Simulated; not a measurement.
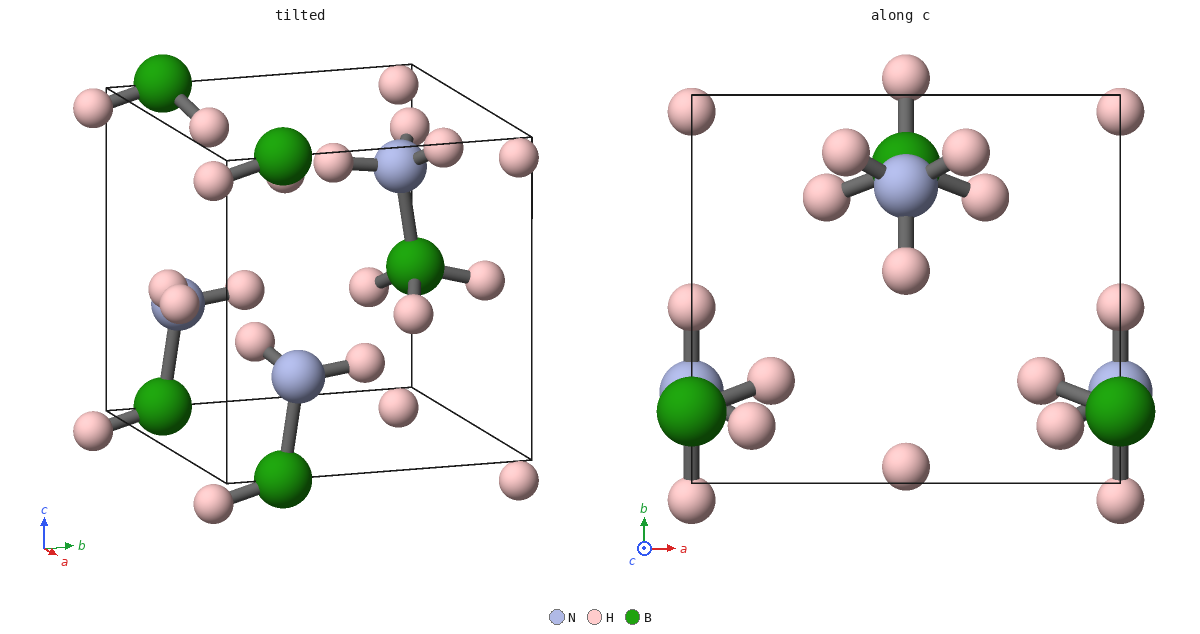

Shown here is a ball-and-stick view of the crystal, taken slightly off an axis and along the c axis. One conventional unit cell is outlined, and atoms on its boundary appear in each equivalent place.

The box has a = 5.39 Å, b = 4.88 Å, c = 4.98 Å, α = 90.00°, β = 90.00°, γ = 90.00°.

Q: Determine the stoichiometry.

A: BH₆N. The cell holds 2 B, 12 H, 2 N, counting shared atoms by their share.

Q: Name the space group.

A: Pmn2_1 (No. 31).

Q: What does the coordination shell of B look like?

A: Three H and one N in a distorted tetrahedral arrangement (about 1.2 Å to H, 1.6 Å to N).

Q: What lies around N?

A: Each N has three H and one B in a distorted tetrahedral arrangement (about 1.0 to 1.1 Å to H, 1.6 Å to B).

Q: Describe the connectivity.

A: The bonds build separate BH6N groups.

Shown is a measured structure from the Crystallography Open Database, scaled to 99.5 % of the listed volume, as it stood before any relaxation. A calculation with the program used it as input.

At this level of theory the cell isn't at rest (compressed, at 8 GPa and force components up to 3.9 eV/Å), so its distances can differ from those at equilibrium, the more so the softer the solid.

The run behind this (16 atoms in its input) needed 2.9 min of wall time on one thread (processor not recorded). The program was a development build.
